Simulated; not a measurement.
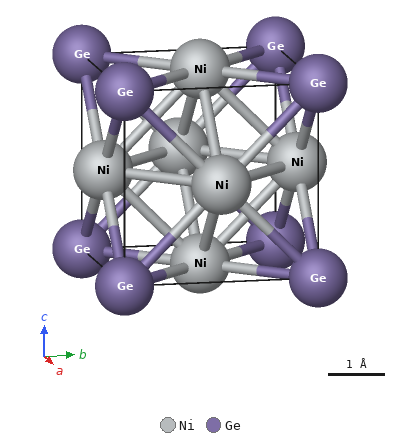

**Figure 1.** The input geometry (ball-and-stick view of the cell of the calculation, seen slightly off an axis).

Run report: Ni$_{3}$Ge, geometry relaxation (part 1 of 2)

The run: geometry relaxation of Ni$_{3}$Ge (4 atoms in the cell). Method and program: DFT PBE, scalar-relativistic, plane waves, PAW, no spin polarisation.

The structure derives from a Materials Project entry.

**What the program printed**
```
Engine: dft, x86_64-unknown-linux-gnu
Pseudopotentials: kind: paw
Pseudopotential: Ni, paw, valence charge 18, recommended cutoff 420 eV (normal), Ni.paw
Pseudopotential: Ge, paw, valence charge 14, recommended cutoff 420 eV (normal), Ge.paw
Functional definition: PBE
  parameter kappa = 0.804
  parameter beta = 0.06672455060314922
  exchange = pbe_x(kappa = kappa, mu = beta*pi^2/3)
  correlation = pbe_c(beta = beta)
Crystal: 4 atoms, lattice volume = 45.758 Å³
Basis set: ecut = 420 eV, 895 PW (Γ), exchange–correlation on 48×48×48 points (8 copies of the dense FFT grid, shifted against one another)
Bands: 41, of which v1, the nominal top of the filled ones, is band 34 counted from 1 (33 counted from 0)
Symmetry: 48 space group operations
Space group: Pm-3m (ITA 221), of the structure as read, at distance tolerance 3.6e-5 Å
k-points: 84 of 1728
Non-local potential: Ni, projectors of the file, l = 0: 3, l = 1: 2, l = 2: 3, l = 3: 1
Non-local potential: Ge, projectors of the file, l = 0: 2, l = 1: 2, l = 2: 3, l = 3: 1
PAW form: soft (Blöchl's): semilocal exchange-correlation on the pseudo side does not see the compensation charge
PAW one-centre angular grid: Ni, 590 points (default); XC on 64 Gauss nodes
PAW one-centre angular grid: Ge, 590 points (default); XC on 64 Gauss nodes
Initial density: superposition of atomic densities (neutral atoms: chi_scale 0, normalization atom), corrected by the library's trained network
Initial wavefunctions: pseudopotential atomic-orbital guess
Functional: x = pbe(κ = 0.804, μ = 0.2195149727645171), c = pbe(β = 0.06672455060314922)
SCF iter   1: F=—  HF=-21815.290370 eV  |F-HF|=—  |Δ(HF+E_count)|=         —  Δρ=4.50e-3  dr2=8.88e-3  ethr=1.77e-3  ⟨swp⟩=5.5  Hψ=11049  notcnv=0  defer=29
preconditioner: auto → Kerker (q_TF=auto, 2.915 Å⁻¹)  [metal: Δε(μ)=0.037 eV  Ē_g=12.989 eV  σ=0.100 eV  W_gap=0.20  n_scr=18 (ndim 8)  ℏωp=36.4 eV  f_vac=0.000  D(μ)=2.08/eV (n_scr^D=18)]
SCF iter   2: F=—  HF=-21815.289628 eV  |F-HF|=—  |Δ(HF+E_count)|=   7.43e-4  Δρ=2.12e-3  dr2=3.06e-3  ethr=1.31e-5  ⟨swp⟩=2.3  Hψ=6595  notcnv=0  defer=29
SCF iter   3: F=—  HF=-21815.289063 eV  |F-HF|=—  |Δ(HF+E_count)|=   5.65e-4  Δρ=1.10e-3  dr2=7.89e-4  ethr=4.50e-6  ⟨swp⟩=1.9  Hψ=3559  notcnv=0  defer=29
SCF iter   4: F=—  HF=-21815.288889 eV  |F-HF|=—  |Δ(HF+E_count)|=   1.74e-4  Δρ=2.36e-4  dr2=3.35e-5  ethr=1.16e-6  ⟨swp⟩=2.2  Hψ=4376  notcnv=0  defer=29
SCF iter   5: F=—  HF=-21815.288780 eV  |F-HF|=—  |Δ(HF+E_count)|=   1.08e-4  Δρ=8.66e-5  dr2=2.42e-6  ethr=4.92e-8  ⟨swp⟩=2.0  Hψ=4883  notcnv=0  defer=29
SCF iter   6: F=—  HF=-21815.288780 eV  |F-HF|=—  |Δ(HF+E_count)|=   5.68e-8  Δρ=3.37e-5  dr2=3.00e-7  ethr=3.56e-9  ⟨swp⟩=2.0  Hψ=5296  notcnv=0  defer=29
SCF iter   7: F=-21815.288780 eV  HF=-21815.288780 eV  |F-HF|=3.44e-8  |Δ(HF+E_count)|=   2.25e-7  Δρ=1.18e-5  dr2=6.98e-8  ethr=1.47e-10  ⟨swp⟩=11.6  Hψ=24322  notcnv=0
SCF 1 converged in 7 iterations: F = -21815.288780 eV  dr2 = 6.98e-8
  greatest PAW one-centre occupation: 1.001 electrons in one spin orbital (limit 2), on the Ni atom at site 1 (counted from 0), in its partial waves of l = 1
relax step   1: F+E_penalty+E_count = -21815.28878006 eV  Δ(F+E_penalty+E_count) = +0.000e0 eV  max|allowed force component| = 5.423e-29 eV/Å  Δτ_max = 0.0000 Å  P = +0.187 GPa  Ω = 45.758 Å³  (7 SCF iters, dr2 threshold 1.00e-7 eV, accepted)
Crystal: 4 atoms, lattice volume = 45.784 Å³
Initial density: handed on by an earlier stage of this run
Initial wavefunctions: those handed on with the density
iter 1 solved again at ethr=1.32e-9 eV; its pass at ethr=3.10e-3 eV (dr2=8.98e-7 eV) is discarded
SCF iter   1: F=—  HF=-21815.288893 eV  |F-HF|=—  |Δ(HF+E_count)|=         —  Δρ=5.56e-5  dr2=9.22e-7  ethr=1.32e-9  ⟨swp⟩=2.1  Hψ=14107  notcnv=0
preconditioner: auto → Kerker (q_TF=auto, 2.914 Å⁻¹)  [metal: Δε(μ)=0.029 eV  Ē_g=12.990 eV  σ=0.100 eV  W_gap=0.16  n_scr=18 (ndim 8)  ℏωp=36.4 eV  f_vac=0.000  D(μ)=2.14/eV (n_scr^D=18)]
SCF iter   2: F=—  HF=-21815.288792 eV  |F-HF|=—  |Δ(HF+E_count)|=   1.02e-4  Δρ=2.49e-5  dr2=2.93e-7  ethr=1.32e-9  ⟨swp⟩=1.6  Hψ=4336  notcnv=0
iter 3 did not close the SCF: its close was put off for the readings that it lacked (scf_convergence_deferred on its scf_iter line)
SCF iter   3: F=-21815.288791 eV  HF=-21815.288791 eV  |F-HF|=3.06e-8  |Δ(HF+E_count)|=   9.49e-8  Δρ=8.06e-6  dr2=4.40e-8  ethr=4.31e-10  ⟨swp⟩=1.9  Hψ=3713  notcnv=0
iter 4 did not close the SCF: its close was put off for the readings that it lacked (scf_convergence_deferred on its scf_iter line)
SCF iter   4: F=-21815.288791 eV  HF=-21815.288791 eV  |F-HF|=1.39e-8  |Δ(HF+E_count)|=   1.29e-8  Δρ=5.72e-6  dr2=1.49e-8  ethr=6.47e-11  ⟨swp⟩=2.6  Hψ=5684  notcnv=0
iter 5 did not close the SCF: its close was put off for the readings that it lacked (scf_convergence_deferred on its scf_iter line)
SCF iter   5: F=-21815.288791 eV  HF=-21815.288791 eV  |F-HF|=9.82e-11  |Δ(HF+E_count)|=   2.78e-9  Δρ=5.62e-7  dr2=6.00e-11  ethr=2.19e-11  ⟨swp⟩=2.2  Hψ=4544  notcnv=0
SCF iter   6: F=-21815.288791 eV  HF=-21815.288791 eV  |F-HF|=7.28e-11  |Δ(HF+E_count)|=  5.46e-11  Δρ=3.56e-7  dr2=3.03e-11  ethr=1.00e-12  ⟨swp⟩=4.6  Hψ=16786  notcnv=0
SCF 2 converged in 6 iterations: F = -21815.288791 eV  dr2 = 3.03e-11
  greatest PAW one-centre occupation: 1.001 electrons in one spin orbital (limit 2), on the Ni atom at site 2 (counted from 0), in its partial waves of l = 1
relax step   2: F+E_penalty+E_count = -21815.28879148 eV  Δ(F+E_penalty+E_count) = -1.143e-5 eV  max|allowed force component| = 5.706e-29 eV/Å  Δτ_max = 0.0000 Å  P = +0.077 GPa  Ω = 45.784 Å³  energy of the carried Pulay correction = -1.038e-5 eV  (6 SCF iters, dr2 threshold 8.74e-8 eV, accepted)
Crystal: 4 atoms, lattice volume = 45.803 Å³
iter 1 solved again at ethr=6.25e-10 eV; its pass at ethr=3.10e-3 eV (dr2=4.25e-7 eV) is discarded
SCF iter   1: F=—  HF=-21815.288891 eV  |F-HF|=—  |Δ(HF+E_count)|=         —  Δρ=3.53e-5  dr2=4.44e-7  ethr=6.25e-10  ⟨swp⟩=2.2  Hψ=14108  notcnv=0
preconditioner: auto → Kerker (q_TF=auto, 2.914 Å⁻¹)  [metal: Δε(μ)=0.029 eV  Ē_g=12.987 eV  σ=0.100 eV  W_gap=0.16  n_scr=18 (ndim 8)  ℏωp=36.4 eV  f_vac=0.000  D(μ)=2.14/eV (n_scr^D=18)]
SCF iter   2: F=—  HF=-21815.288789 eV  |F-HF|=—  |Δ(HF+E_count)|=   1.02e-4  Δρ=1.48e-5  dr2=1.43e-7  ethr=6.25e-10  ⟨swp⟩=2.6  Hψ=4879  notcnv=0
SCF iter   3: F=—  HF=-21815.288789 eV  |F-HF|=—  |Δ(HF+E_count)|=   4.49e-8  Δρ=5.73e-6  dr2=3.00e-8  ethr=2.10e-10  ⟨swp⟩=1.7  Hψ=3595  notcnv=0
iter 4 did not close the SCF: its close was put off for the readings that it lacked (scf_convergence_deferred on its scf_iter line)
SCF iter   4: F=-21815.288789 eV  HF=-21815.288789 eV  |F-HF|=5.58e-9  |Δ(HF+E_count)|=   9.54e-9  Δρ=3.52e-6  dr2=6.13e-9  ethr=4.41e-11  ⟨swp⟩=2.1  Hψ=4568  notcnv=0
iter 5 did not close the SCF: its close was put off for the readings that it lacked (scf_convergence_deferred on its scf_iter line)
SCF iter   5: F=-21815.288789 eV  HF=-21815.288789 eV  |F-HF|=2.18e-11  |Δ(HF+E_count)|=   1.28e-9  Δρ=4.25e-7  dr2=3.37e-11  ethr=9.01e-12  ⟨swp⟩=2.5  Hψ=4962  notcnv=0
SCF iter   6: F=-21815.288789 eV  HF=-21815.288789 eV  |F-HF|=1.09e-11  |Δ(HF+E_count)|=  5.09e-11  Δρ=1.84e-7  dr2=1.34e-11  ethr=1.00e-12  ⟨swp⟩=4.5  Hψ=16220  notcnv=0
SCF 3 converged in 6 iterations: F = -21815.288789 eV  dr2 = 1.34e-11
relax step   3: F+E_penalty+E_count = -21815.28878869 eV  Δ(F+E_penalty+E_count) = +2.792e-6 eV  max|allowed force component| = 2.261e-29 eV/Å  Δτ_max = 0.0000 Å  P = +0.000 GPa  Ω = 45.803 Å³  energy of the carried Pulay correction = -1.757e-5 eV  (6 SCF iters, accepted)
Initial wavefunctions: pseudopotential atomic-orbital guess (no wavefunctions were taken with the density)
iter 1 solved again at ethr=2.49e-8 eV; its pass at ethr=3.10e-3 eV (dr2=1.69e-5 eV) is discarded
SCF iter   1: F=—  HF=-21815.288906 eV  |F-HF|=—  |Δ(HF+E_count)|=         —  Δρ=2.31e-6  dr2=7.35e-10  ethr=2.49e-8  ⟨swp⟩=3.1  Hψ=21250  notcnv=0
eigensolver tolerance schedule: the retry pair's looser diagonalisation over-reported the residual by 23004.78 of it (diagonalisation noise at 0.23 of the residual, at the tolerance the schedule requests for it); recorded, not acted on — ethr = c·dr2/N_el stays at c = 1.0e-1
SCF iter   2: F=—  HF=-21815.288808 eV  |F-HF|=—  |Δ(HF+E_count)|=   9.83e-5  Δρ=1.39e-6  dr2=3.78e-10  ethr=1.08e-12  ⟨swp⟩=3.1  Hψ=9171  notcnv=0
SCF iter   3: F=—  HF=-21815.288808 eV  |F-HF|=—  |Δ(HF+E_count)|=  1.13e-10  Δρ=9.90e-7  dr2=3.12e-10  ethr=1.00e-12  ⟨swp⟩=2.0  Hψ=5298  notcnv=0
iter 4 did not close the SCF: its close was put off for the readings that it lacked (scf_convergence_deferred on its scf_iter line)
SCF iter   4: F=-21815.288808 eV  HF=-21815.288808 eV  |F-HF|=3.64e-12  |Δ(HF+E_count)|=  5.46e-11  Δρ=1.61e-7  dr2=3.91e-12  ethr=1.00e-12  ⟨swp⟩=1.0  Hψ=3444  notcnv=0
iter 5 did not close the SCF: its close was put off for the readings that it lacked (scf_convergence_deferred on its scf_iter line)
SCF iter   5: F=-21815.288808 eV  HF=-21815.288808 eV  |F-HF|=0.00e0  |Δ(HF+E_count)|=    0.00e0  Δρ=6.18e-8  dr2=5.85e-13  ethr=1.00e-12  ⟨swp⟩=1.0  Hψ=3444  notcnv=0
iter 6 did not close the SCF: its close was put off for the readings that it lacked (scf_convergence_deferred on its scf_iter line)
SCF iter   6: F=-21815.288808 eV  HF=-21815.288808 eV  |F-HF|=7.28e-12  |Δ(HF+E_count)|=  3.64e-12  Δρ=3.63e-8  dr2=2.22e-13  ethr=1.00e-12  ⟨swp⟩=1.0  Hψ=3444  notcnv=0
iter 7 did not close the SCF: its close was put off for the readings that it lacked (scf_convergence_deferred on its scf_iter line)
SCF iter   7: F=-21815.288808 eV  HF=-21815.288808 eV  |F-HF|=3.64e-12  |Δ(HF+E_count)|=  7.28e-12  Δρ=1.16e-8  dr2=2.98e-14  ethr=1.00e-12  ⟨swp⟩=1.0  Hψ=3444  notcnv=0
SCF iter   8: F=-21815.288808 eV  HF=-21815.288808 eV  |F-HF|=0.00e0  |Δ(HF+E_count)|=    0.00e0  Δρ=3.99e-9  dr2=4.71e-15  ethr=1.00e-12  ⟨swp⟩=2.6  Hψ=10623  notcnv=0
SCF 4 converged in 8 iterations: F = -21815.288808 eV  dr2 = 4.71e-15
relax step   4: F+E_penalty+E_count = -21815.28880802 eV  Δ(F+E_penalty+E_count) = -1.933e-5 eV  max|allowed force component| = 8.004e-30 eV/Å  Δτ_max = 0.0000 Å  P = -0.000 GPa  Ω = 45.803 Å³  stress off target by 4.99e-4 GPa  SCF on the basis re-selected at this cell (its energy is not comparable with the rows above)  (8 SCF iters)
```

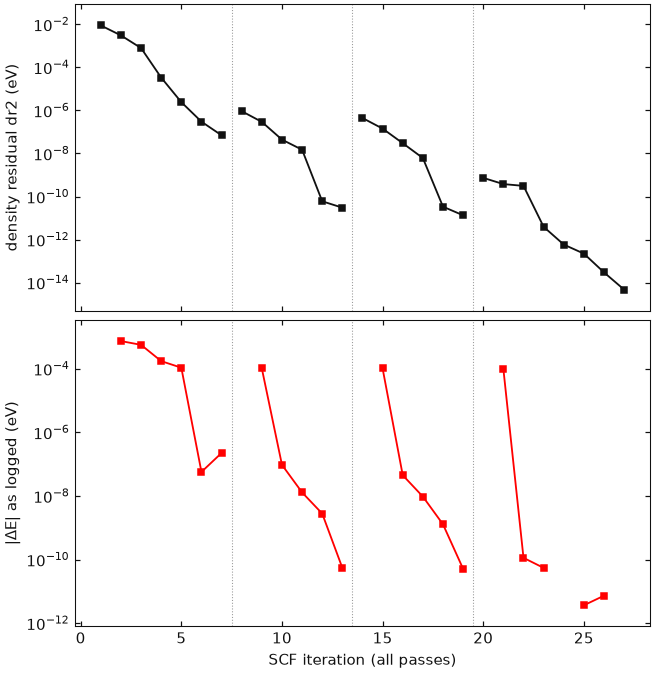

**Figure 2.** Convergence of the self-consistent field: density residual dr2 and size of the energy change against the SCF iteration. The dotted lines part the SCF passes of the relaxation: geometry steps, rejected trials and re-solves on a re-selected basis. The passes take 7, 6, 6 and 8 iterations.

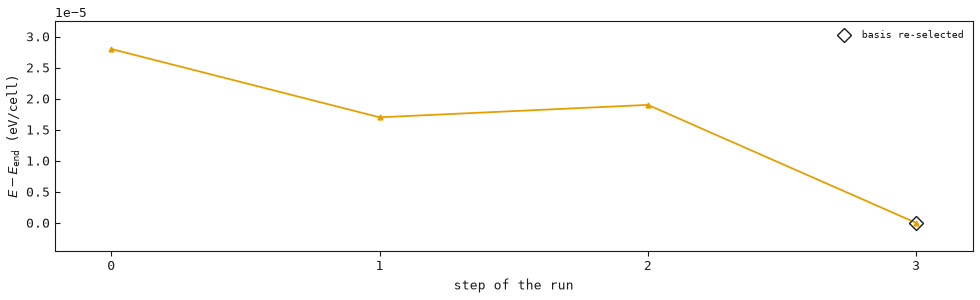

**Figure 3.** Progress of the relaxation, step by step (the first geometry is step 0 here and step 1 in the log). The energy falls by next to nothing (0.0 meV per cell of the calculation) in 2 geometry steps. All forces vanish by symmetry, so only the cell relaxes. The pressure goes from 0.19 to 0.00 GPa. No atom moves by more than 0.005 Å relative to the cell. A last SCF at the same geometry on a re-selected plane-wave basis shifts the energy by next to nothing (0.0 meV per cell of the calculation).

```
basis re-selected at this cell: Δ(F+E_penalty+E_count) = -1.933e-5 eV, ΔP = -0.001 GPa vs the last step (what re-selecting the basis moved, of the pressure what is left beyond the Pulay correction that the steps carried, after the strain that the cell walked since its last selection, with what the two solves' SCF thresholds leave and, on support functions, any second-order correction that the steps lacked; it is no measure of the basis error at this ecutwfc). This SCF's stress stands 4.99e-4 GPa from its target on what of the cell is left free (relax.cell.stress_tol is 5.00e-2 GPa) and its largest allowed force component is 8.00e-30 eV/Å (relax.f_tol is 5.00e-3 eV/Å): within both
SCF converged after 8 iterations
Free energy (F): -21815.288808 eV
Harris-Foulkes:  -21815.288808 eV  (|F-HF|=0.00e0)
Internal energy: -21815.278116 eV  (E = F + TS)
E sigma→0 (E₀):  -21815.283462 eV
Entropy (-TS):   -0.010692 eV (-2.673 meV/atom)
Fermi energy:    17.830630 eV
```

Run time: a run of the PBE cell relaxation behind this (4 atoms in its input) needed 36 s (wall time) on one thread of Arm Neoverse V1. Launch command: `dft run input.yaml --threads 1 --pin off --max-ram 2560MiB --backend cpu --events-out ev --progress --plain --runs-dir out`. The host was shared, so the time is rough. The program was a development build.
